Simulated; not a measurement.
A periodic structure is given below.

```
B N
1.0
     1.27739    0.06310    2.11923
     1.30598   -0.03021   -2.13575
    -1.24576    3.45024    0.08355
B N
1 1
Direct
  0.00000 0.00000 0.00000
  0.50375 0.15189 0.88293
```

Q: What crystal do these data define?

A: Composition: BN. The structure is triclinic, space group P1. Content of the cell: 1 B, 1 N (Z = 1).

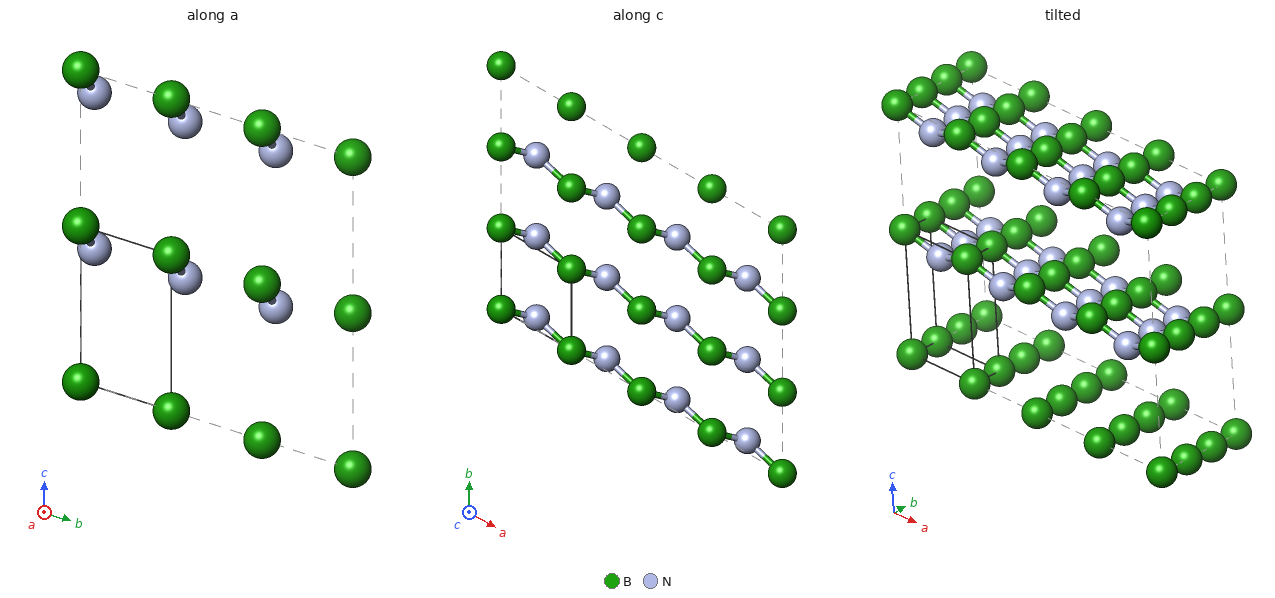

Crystal structure, ball-and-stick style, seen along the a axis, along the c axis and slightly off an axis. A block of 4×3×2 cells is shown, with one unit cell in solid outline.

The cell started as a structure listed in the Materials Project. The cell was then strained or its atoms displaced on purpose. It went into a calculation with the program.

At this level of theory the cell isn't at rest (compressed, at 14 GPa and force components up to 7.4 eV/Å), so its distances can differ from those at equilibrium, the more so the softer the solid.

Run time: the PBE single point behind this (2 atoms in its input) took 9.3 s on one thread (processor not recorded). The command was `dft run input.yaml --threads 1 --pin off --max-ram 1331MiB --backend cpu --events-out ev --progress --plain --runs-dir out`. The program was a development build.
